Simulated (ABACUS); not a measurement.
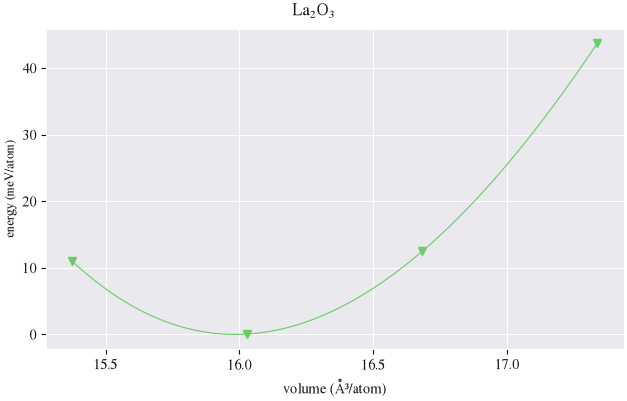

The figure shows the energy against volume for La₂O₃, space group P-3m1 (No. 164).

Cell as given: a = 3.931 Å, b = 3.931 Å, c = 6.112 Å, α = 90.00°, β = 90.00°, γ = 120.00°; 5 atoms.

Method: DFT in plane waves or numerical atomic orbitals with pseudopotentials, no spin polarisation; energies at scaled volumes of the given cell, shape and fractions fixed, counted from the fit's minimum, third-order Birch-Murnaghan fit (ABACUS 3.10.1). Level: PBEsol.

- k mesh: 6×6×4
- occupations: Fermi–Dirac
- smearing width: 0.05 eV
- potentials: PseudoDojo NC SR 0.5 PBE stringent
- wave cutoff: 1510 eV
- density cutoff: 6041 eV
- program settings: basis pw

Tabulate the plotted points.

| volume (Å³/atom) | energy (meV/atom) |
| --- | --- |
| 15.38 | 11.01 |
| 16.03 | 0.05 |
| 16.68 | 12.48 |
| 17.34 | 43.73 |

Note: the atomic fractions, and in a volume scan the shape, are frozen while scaling, which makes layered, chain and framework solids too stiff.

Timing: 5 timed runs behind this (PBEsol equation of state; inputs of 5 atoms) needed 44 s to 3.2 min of wall time each (median 52 s), on 4 MPI ranks of Intel Xeon 6975P-C (Granite Rapids). Launch command: `OMP_NUM_THREADS=1 mpirun -np 4 abacus > log`. The hosts were shared with other jobs.
